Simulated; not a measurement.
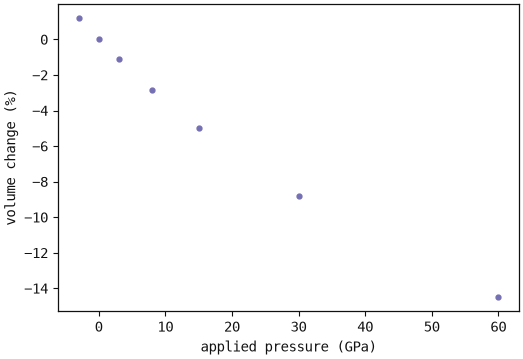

Plotted: volume change against applied pressure.

Method: volume, enthalpy and cell of a crystal along a series of hydrostatic pressures at zero temperature, keeping its symmetry; changes are against the given cell; the k mesh follows the cell and the gap; plane waves with PAW datasets, Γ-centred k mesh; energies extrapolated to zero smearing. Level: PBE, no spin polarisation.

For which of these solids was it computed?
A. CdTe, F-43m (No. 216), 36.3 Å³/atom
B. Ge, Fd-3m (No. 227), 23.9 Å³/atom
C. Rh, P6_3/mmc (No. 194), 14.1 Å³/atom

Answer. C, Rh: volume change from −14.51 % to 1.21 %. The others give: Ge, volume change from −38.70 % to 1.88 %; CdTe, volume change from −34.27 % to 7.01 %.

For CdTe, limits of the calculation: a crossing between the sampled k points may be missed.

For Ge, limits of the calculation: a crossing between the sampled k points may be missed; the gap is small or closes, and spin-orbit coupling could change it; far from the equilibrium volume.

Run times: 22 timed runs behind this (inputs of 2 to 4 atoms) took 7.6 to 85 s of wall time each (median 29 s), on one thread of various Arm Neoverse and Intel Xeon processors. The hosts were shared with other jobs. The program was a development build.
